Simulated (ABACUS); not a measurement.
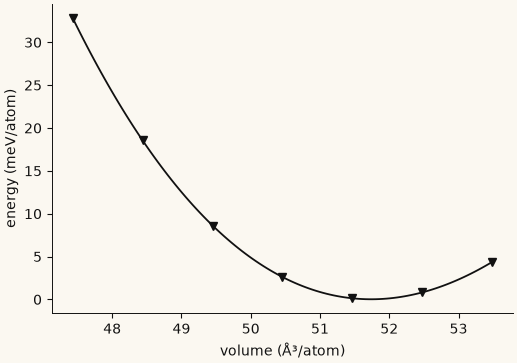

Plotted: energy against volume for SnSe, space group P4/nmm (No. 129).

Starting cell:
```
Sn Se
1.0
     4.28533    0.00000    0.00000
     0.00000    4.28533    0.00000
     0.00000    0.00000   10.99069
Sn Se
2 2
Direct
  0.00000 0.50000 0.62777
  0.50000 0.00000 0.37223
  0.00000 0.50000 0.38396
  0.50000 0.00000 0.61604
```

Computed with ABACUS 3.10.1: DFT in plane waves or numerical atomic orbitals with pseudopotentials, no spin polarisation; energies at scaled volumes of the given cell, shape and fractions fixed, counted from the fit's minimum, third-order Birch-Murnaghan fit. Level: PBE.

k mesh 6×6×3; occupations Fermi–Dirac; smearing width 0.05 eV; potentials PseudoDojo NC SR 0.4.1 PBE standard; wave cutoff 1184 eV; density cutoff 4735 eV; program settings basis pw.

From this curve and the settings, what does the calculation give for the pressure at the same points?

The pressure falls from 2.64 GPa at volume 47.43 Å³/atom to −0.78 GPa at 53.49 Å³/atom, and changes sign near 51.8 Å³/atom.

```
volume (Å³/atom)  pressure (GPa)
           47.43            2.64
           48.44            1.92
           49.45            1.26
           50.46            0.67
           51.47            0.14
           52.48           -0.34
           53.49           -0.78
```

Keep in mind: the atomic fractions, and in a volume scan the shape, are frozen while scaling, which makes layered, chain and framework solids too stiff.

Run times: 8 timed runs behind this (PBE equation of state; inputs of 4 atoms) needed 51 s to 6.7 min of wall time each (median 59 s), on 4 MPI ranks of Intel Xeon Platinum 8488C (Sapphire Rapids). Launch command: `OMP_NUM_THREADS=1 mpirun -np 4 abacus > log`. The hosts were shared with other jobs, which can slow a run.
